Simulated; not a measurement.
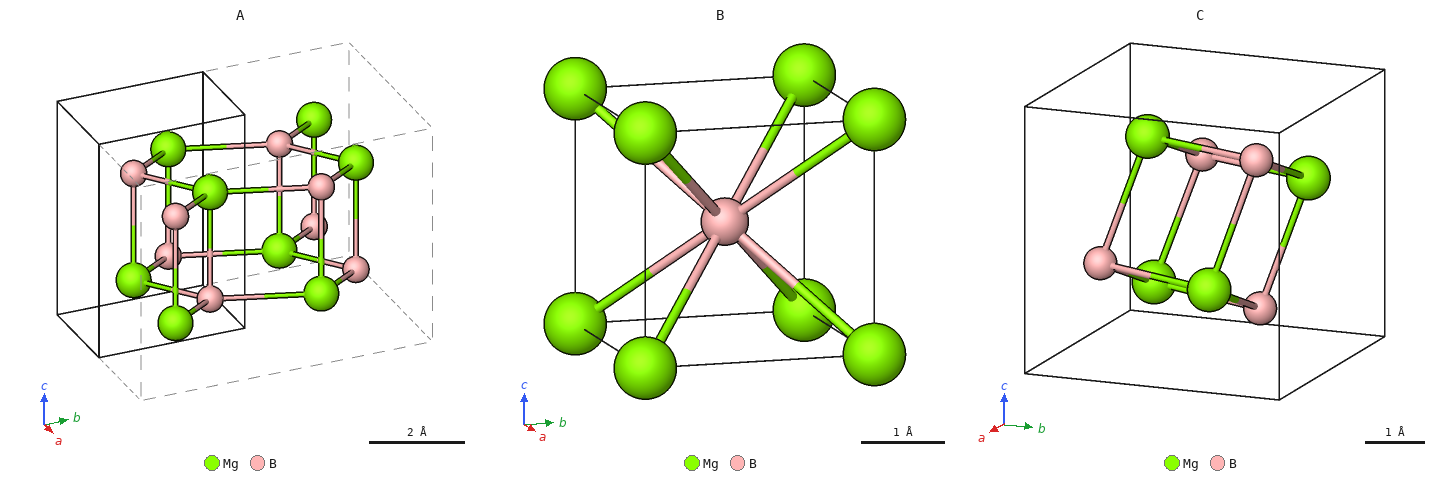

Three structures of MgB, each relaxed to rest (conventional cells in solid outline, small ones repeated, each panel with its own scale). Method: DFT PBE, scalar-relativistic, plane waves, PAW, without spin polarisation.

Name the structure in each panel.

Answer. A: 4 atoms a cell on a primitive hexagonal lattice, P6_3/mmc; B: caesium chloride (CsCl, B2) type, Pm-3m; C: 8 atoms a cell on a primitive cubic lattice, P2_13.

Rank them by energy, lowest first.

Answer. B, then C (+193 meV/atom) and A (+426 meV/atom), energies at zero smearing.

Collect the results in a table.

Answer.
| panel | structure | E − E(lowest) (meV/atom) | volume (Å³/atom) | gap (eV) |
| --- | --- | --- | --- | --- |
| B | Pm-3m | 0 | 12.1 | metal |
| C | P2_13 | 193 | 13.1 | metal |
| A | P6_3/mmc | 426 | 17.6 | metal |

Some of these may be structure types tried for this composition rather than known phases, and the most stable form need not be among them. Gaps are taken on the k-mesh, the band path or extra points of each run.

Timing: 3 timed runs behind this (PBE cell relaxation; inputs of 2 to 8 atoms) took 4.5 to 26 s of wall time each, on one thread of Arm Neoverse V2 (where recorded). Some hosts were shared, and the program was a development build.
